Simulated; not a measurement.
System: CuSi$_{5}$Ni$_{9}$ (slab).

```
CELL_PARAMETERS angstrom
3.86846 0.00000 0.00000
-1.93423 3.35019 0.00000
0.00000 0.00000 28.83397
ATOMIC_POSITIONS crystal
Si 0.66667 0.33333 0.29479
Ni 0.33333 0.66667 0.29479
Ni 0.00000 0.00000 0.33742
Si 0.33333 0.66667 0.38005
Ni 0.66667 0.33333 0.38005
Ni 0.00000 0.00000 0.42269
Si 0.66667 0.33333 0.46730
Ni 0.33333 0.66667 0.46416
Ni 0.00000 0.00000 0.50960
Si 0.33333 0.66667 0.54526
Ni 0.66667 0.33333 0.55908
Ni 0.00000 0.00000 0.59595
Si 0.66667 0.33333 0.64782
Ni 0.33333 0.66667 0.62289
Cu 0.33333 0.66667 0.69987
```

Relaxed with some atoms or directions held in place (force components of up to 1.2 eV/Å remain); computed without spin polarisation.

Computed with an electronic-structure code, DFT PBEsol, scalar-relativistic, plane waves, PAW.

Q: What can the converged valence pseudo-density and electron localisation function tell about the bonding?

A: Cu–Ni (2.22 Å): the density is about 0.44 e/Å³ at the midpoint; the ELF is about 0.20 at the midpoint; no localised pair shows between them.
Si–Ni (2.24 Å): ρ at the midpoint is about 0.52 e/Å³; the ELF peaks at about 0.65 in the valence shell of Si, 0.9 Å from its nucleus, and is about 0.45 at the midpoint.
Si–Ni (2.34 Å): ρ at the midpoint is about 0.43 e/Å³; the ELF peaks at about 0.65 in the valence shell of Si, 0.9 Å from its nucleus, and is about 0.45 at the midpoint.
Si–Ni (2.43 Å): ρ is about 0.38 e/Å³ halfway; the ELF peaks at about 0.60 in the valence shell of Si, 0.9 Å from its nucleus, and is about 0.40 at the midpoint.

Q: Does the calculation give a band gap?

A: It is metallic or semimetallic at this level of theory: no gap opens.

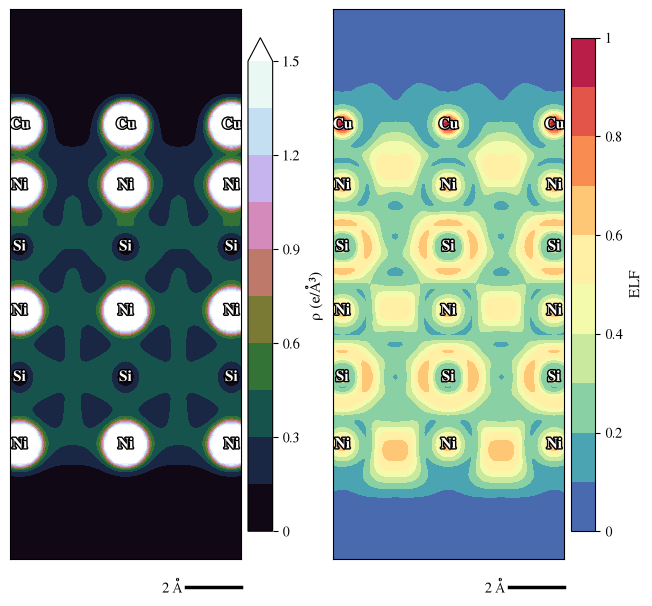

Computed valence pseudo-density and electron localisation function on the (11̄0) plane of the calculation cell, a cut from vacuum to vacuum, in this order. 

Core electrons are frozen (PAW), and the valence fields are smoothed inside the atomic spheres.

The PBEsol relaxation behind this (15 atoms in its input) took 2 min (wall time) on 4 threads of Intel Xeon 6975P-C (Granite Rapids), with a peak memory of 1.5 GiB. The command was `dft run input.yaml --threads 4 --pin off --max-ram 10240MiB --backend cpu --events-out ev --progress --plain --runs-dir out`. The host was shared, so the time is rough. The program was a development build.
